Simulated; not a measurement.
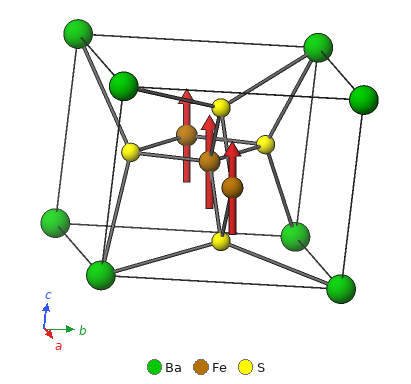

A ball-and-stick rendering, viewed slightly off an axis. Thin lines show the cell (the run's own, in a reduced setting), with boundary atoms drawn in all their periodic places. Arrows are the site magnetic moments above 0.25 μB (those induced on non-metal atoms are left out); longer means larger, and red and blue are up and down (without spin-orbit coupling the axis itself is arbitrary).

This is the state reached for BaFe₂S₄. Electronic-structure method: DFT PBEsol, scalar-relativistic, plane waves, PAW. Parameters: a 420 eV plane-wave basis, k-points about 0.15 Å⁻¹ apart, Gaussian smearing of 0.1 eV, collinear spins.

### Describe the spin arrangement.

Ferromagnetic (within this cell). Site moments: 2 Fe +0.7 μB. The net spin moment of the whole cell is 2.0 μB, including what lies between the atoms and on sites without an arrow.

It derives from a structure listed in the Materials Project. This is the structure after a relaxation with DFT PBEsol, scalar-relativistic, plane waves, PAW.

Run time: a run of the PBEsol cell relaxation behind this (7 atoms in its input) took 7.1 min of wall time on one thread of Arm Neoverse V2, with a peak memory of 1.1 GiB. Command: `dft run input.yaml --threads 1 --pin off --max-ram 2560MiB --backend cpu --events-out ev --progress --plain --runs-dir out`. The host was shared, and the program was a development build.
